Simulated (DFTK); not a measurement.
System: bcc Mo, space group Im-3m (No. 229), 1 atom in the primitive cell. The cell is scaled at fixed shape and fractional positions; at the middle volume, cubic a = 3.168 Å. Computed with DFTK: PBEsol, dojo.nc.sr.pbesol.v0_4_1.standard.upf (PBEsol), no spin polarisation, no spin-orbit coupling, 12×12×12 k mesh, 1088 eV cutoff, Fermi-Dirac smearing of 0.05 eV.

It is a metal. At 15.89 Å³/atom some levels near the Fermi level are P double above at +2.42 eV, Γ double above at +1.67 eV, Γ triple below at −1.28 eV and Γ band bottom at −7.17 eV (named by k point, degeneracy and side).

How does each level move against the Fermi level from 14.94 Å³/atom to 16.85 Å³/atom?

P double above goes from +2.65 to +2.22 eV, Γ double above goes from +1.78 to +1.55 eV, Γ triple below goes from −1.40 to −1.19 eV and Γ band bottom goes from −7.36 to −6.98 eV. The Fermi level lies 7.36 eV above the band bottom at the smallest volume and 6.98 eV at the largest, a power law of about V^−0.44.

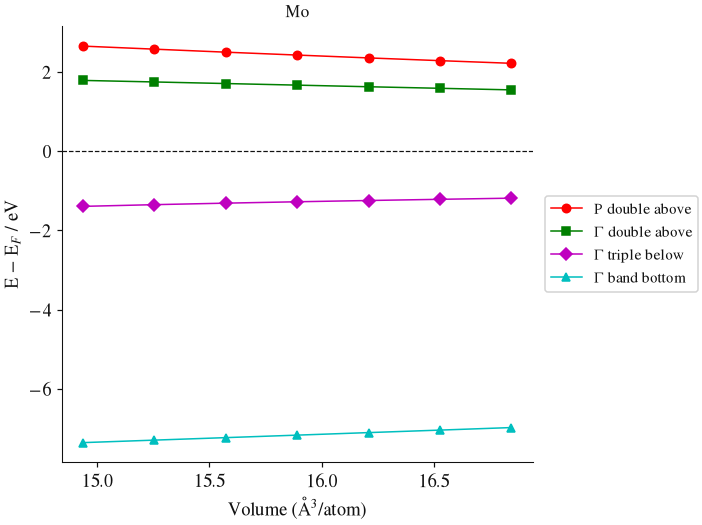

Levels at named k points against volume, from the Fermi level of each run. Each is named by its point, its degeneracy (spin aside) and its side of the Fermi level at the middle volume, where it is the nearest level on that side; the band bottom is the lowest valence level above the core-like shells.

```csv
volume,P double above (eV),Γ double above (eV),Γ triple below (eV),Γ band bottom (eV)
14.94 Å³/atom,2.65,1.78,−1.40,−7.36
15.26 Å³/atom,2.57,1.75,−1.35,−7.30
15.57 Å³/atom,2.50,1.71,−1.31,−7.23
15.89 Å³/atom,2.42,1.67,−1.28,−7.17
16.21 Å³/atom,2.35,1.62,−1.25,−7.11
16.53 Å³/atom,2.28,1.59,−1.22,−7.04
16.85 Å³/atom,2.22,1.55,−1.19,−6.98
```

The Fermi level is that of this mesh and smearing. The pressure runs from 8 to −22 GPa along the series.

Timing: 7 timed runs behind this (PBEsol single point) took 24 to 84 s of wall time each (median 24 s), on one thread of AMD EPYC 7R43 (Zen 3) or Intel Xeon Platinum 8259CL (Skylake/Cascade Lake). Launch command: `julia --threads=1 run.jl`. The hosts were shared with other jobs, which can slow a run.
